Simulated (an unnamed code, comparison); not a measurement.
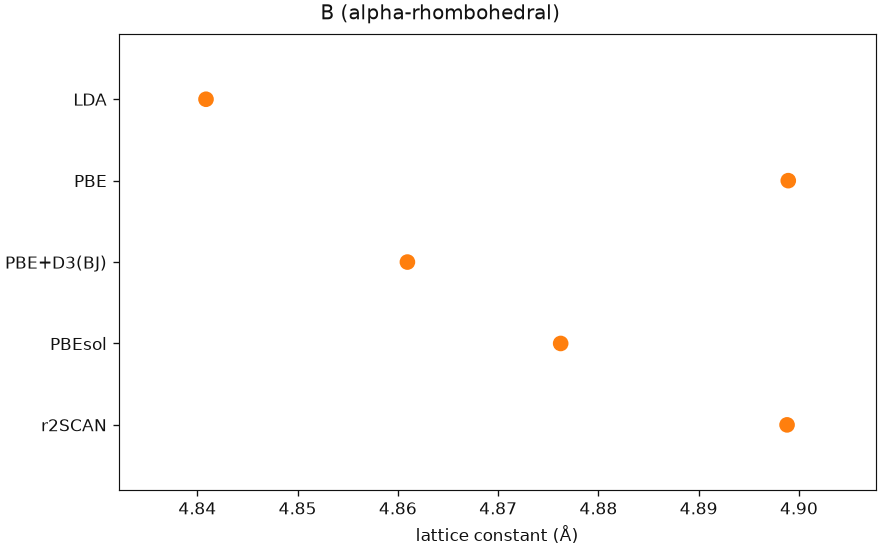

The plot gives the lattice constant a (R-3m, standard setting, hexagonal axes) of B (alpha-rhombohedral), space group R-3m (No. 166) by several levels of theory; the measured value is left out.

Calculation (unnamed code): density functional and related methods for the ideal system with static nuclei, beside a published experiment.

- measurement temperature: 90 K

The measurement: single-crystal X-ray diffraction; crystal grown from Pt-B mixture at high pressure.

Settings: LDA: 420 eV, k mesh 9×9×9, own relaxed cell; PBE: 420 eV, k mesh 9×9×9, own relaxed cell; PBE+D3(BJ): 420 eV, k mesh 9×9×9, own relaxed cell; PBEsol: 420 eV, k mesh 6×6×6, own relaxed cell; r2SCAN: 500 eV, k mesh 9×9×9, own relaxed cell.

Q: Where does the measured value lie?

A: The measured value is 4.9085 ± 0.0002 Å. About equally near: PBE; r2SCAN. From nearest to farthest: PBE 4.899 (−0.2 %); r2SCAN 4.899 (−0.2 %); PBEsol 4.876 (−0.7 %); PBE+D3(BJ) 4.861 (−1.0 %); LDA 4.841 (−1.4 %) (values in Å). All levels lie below the measurement.

Note: about the measurement and the calculation: same hexagonal axis of the same phase; measured at 90 K against static nuclei; runs made as convergence tests (coarser mesh, lower cutoff, thinner slab) are left out here.

Notes kept with the whole set of runs made for this paper; some concern runs or levels that aren't shown here:
- The levels marked 'coarse k mesh' or 'cutoff lowered' are unconverged on purpose, to show what the saving costs.

Run times: 11 of the runs behind this (unnamed code; inputs of 12 atoms) needed 0.85 to 20 s of wall time each (median 11 s), on 1 to 4 threads of various AMD EPYC and Arm Neoverse processors. For example: PBEsol single point, 2 s on 4 threads; r2SCAN cell relaxation, 20 s on 2 threads. The times give a sense of scale, and aren't a controlled comparison. The hosts were shared, and the unnamed code was a development build.
